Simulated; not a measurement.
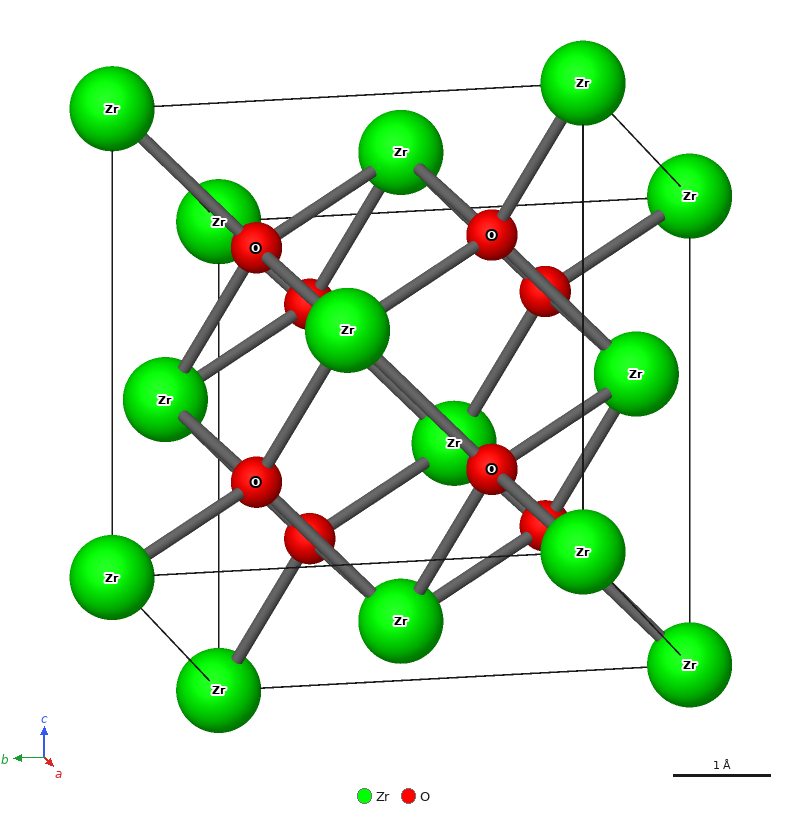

Ball-and-stick drawing of the structure, looking from a general direction. The edges of the conventional unit cell are marked.

ZrO2, space group Fm-3m (No. 225), a = 4.99 Å, b = 4.99 Å, c = 4.99 Å, α = 90.00°, β = 90.00°, γ = 90.00°.

Setup: DFT PBE, scalar-relativistic, plane waves, PAW; a cutoff energy of 420 eV, k-points about 0.27 Å⁻¹ apart, no spin polarisation.

What is the electronic character?

An insulator at this level, with a gap of 3.52 eV on the k-mesh (the true edges may lie between mesh points, so the gap can be somewhat smaller).

How strongly do the electrons screen (ε∞)?

ε∞ averages 5.7.

The structure comes from a structure as deposited in the Crystallography Open Database. The cell was then strained or its atoms displaced on purpose. A calculation with the program used it as input.

Time and hardware: the PBE phonon run behind this needed 29 s of wall time on one thread of Intel Xeon at 2.7 GHz, with a peak memory of 0.51 GiB. The host was shared, and the program was a development build.
